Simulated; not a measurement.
System: RbBr, space group Pm-3m (No. 221).

Structure:
```cif
data_structure
_symmetry_space_group_name_H-M 'P 1'
_symmetry_Int_Tables_number 1
_cell_length_a 3.6327
_cell_length_b 3.6327
_cell_length_c 3.6327
_cell_angle_alpha 90.000
_cell_angle_beta 90.000
_cell_angle_gamma 90.000
_cell_volume 47.94
loop_
_atom_site_label
_atom_site_type_symbol
_atom_site_fract_x
_atom_site_fract_y
_atom_site_fract_z
_atom_site_occupancy
Rb1 Rb 0.00000 0.00000 0.00000 1
Br1 Br 0.50000 0.50000 0.50000 1
```

How it was computed, with an electronic-structure code: optical phonons of an insulator on the approach to the zone centre along x, y and z with the field of polar modes, imaginary frequencies are negative; plane waves with PAW datasets. Level: PBEsol, no spin polarisation.

- wave cutoff: 420 eV
- k mesh: 6×6×6
- occupations: fixed
- pressure: 14 GPa

Describe the result: the polar optical modes, transverse and longitudinal, approaching the zone centre along x.

The transverse (TO, twofold) lines lie at 163.9 and the longitudinal (LO) ones at 191.5 cm⁻¹, the same along x, y and z by the cubic symmetry.

| at | frequency (cm⁻¹) | degeneracy | dipole strength ((D/Å)²/amu) |
| --- | --- | --- | --- |
| x | 163.9 | 2 | 1.64 |
| x | 191.5 | 1 | 0.822 |

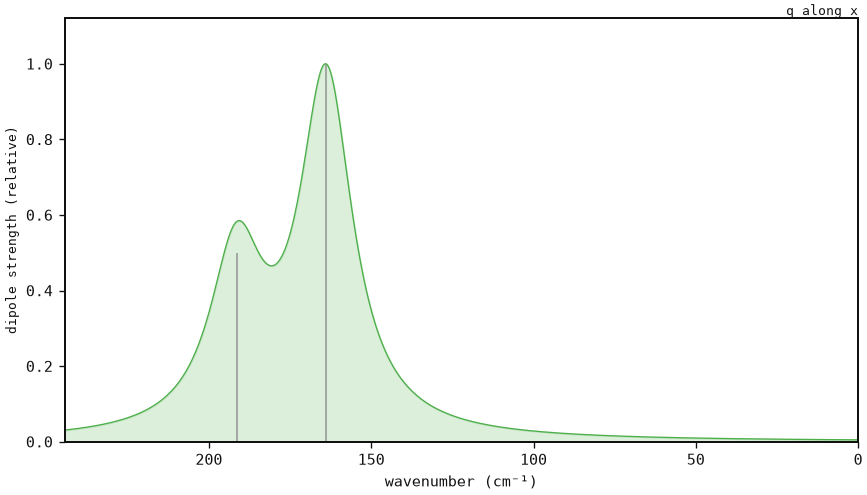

Lines are broadened by Lorentzians of 20 cm⁻¹ full width; the spectrum is scaled to its strongest line.

Limits of the calculation: response not fully shown to be converged on the k mesh.

Time and hardware: the PBEsol phonon run behind this took 16 s (wall time) on one thread (processor not recorded). The program was a development build.
